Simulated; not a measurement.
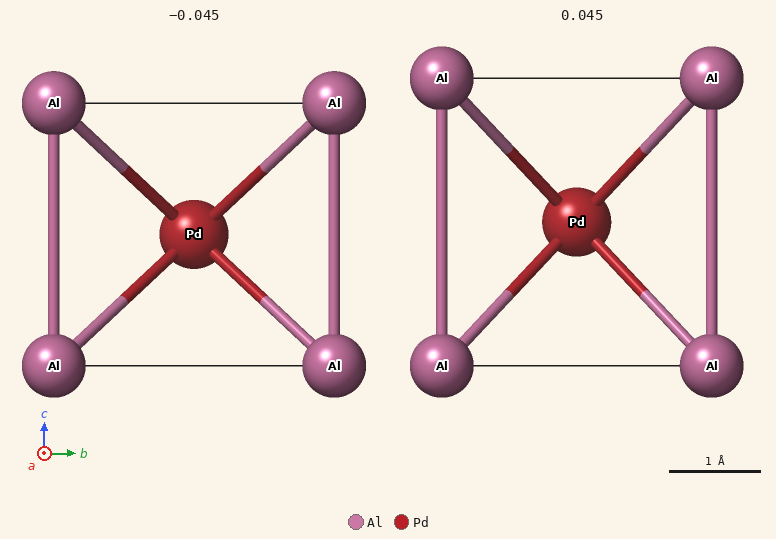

A crystal of AlPd (set up in Pm-3m), under uniaxial strain along c (a, b relaxed, atoms fixed by symmetry), with energies (extrapolated to zero smearing) counted from the relaxed crystal, which is the row at zero. The picture shows the first and the last member. The picture is a ball-and-stick view of the cell of the calculation, seen along the a axis.

Computed with an electronic-structure code: DFT PBEsol, scalar-relativistic, plane waves, PAW. Settings: plane-wave cutoff 420 eV; k-point mesh 14 × 14 × 14; occupations gaussian; smearing width 0.1 eV; no spin polarisation; force threshold 0.008 eV/Å.

```csv
strain,energy (meV/atom),a (Å),c (Å)
−0.045,7.54,3.102,2.906
−0.03,3.40,3.082,2.951
−0.015,0.79,3.062,2.997
0.0,0.00,3.043,3.043
0.015,1.02,3.024,3.088
0.03,?,?,?
0.045,6.55,2.986,3.180
```

### Fill in the missing row.

A parabola through three neighbouring rows (0.0, 0.015, 0.045) gives, with Lagrange weights, (−0.3333)(0.00) + (1.0000)(1.02) + (0.3333)(6.55) = 3.20 meV/atom. The calculation gives 3.28 meV/atom (a = 3.005 Å, c = 3.134 Å). The estimate is 0.08 meV/atom too low. From the first member to the last: Pd–Pd 2.906 → 3.180 Å, Al–Al 2.906 → 3.180 Å, Pd–Pd 3.102 → 2.986 Å.

The whole series:

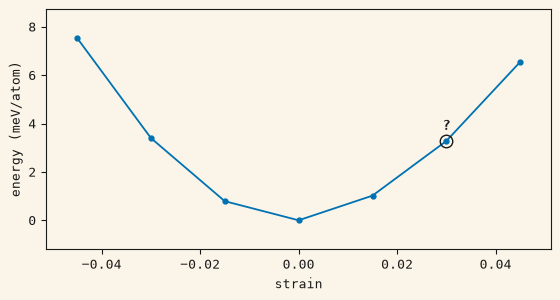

Wall-clock times with 2 atoms in the input, where recorded: PBEsol single point, 1.6 s; PBEsol cell relaxation (6 runs), 14 to 16 s each. They ran on one thread (processor not recorded). Launch command: `dft run input.yaml --threads 1 --pin off --max-ram 1331MiB --backend cpu --events-out ev --progress --plain --runs-dir out`. The times give a sense of scale, and aren't a controlled comparison. The program was a development build.
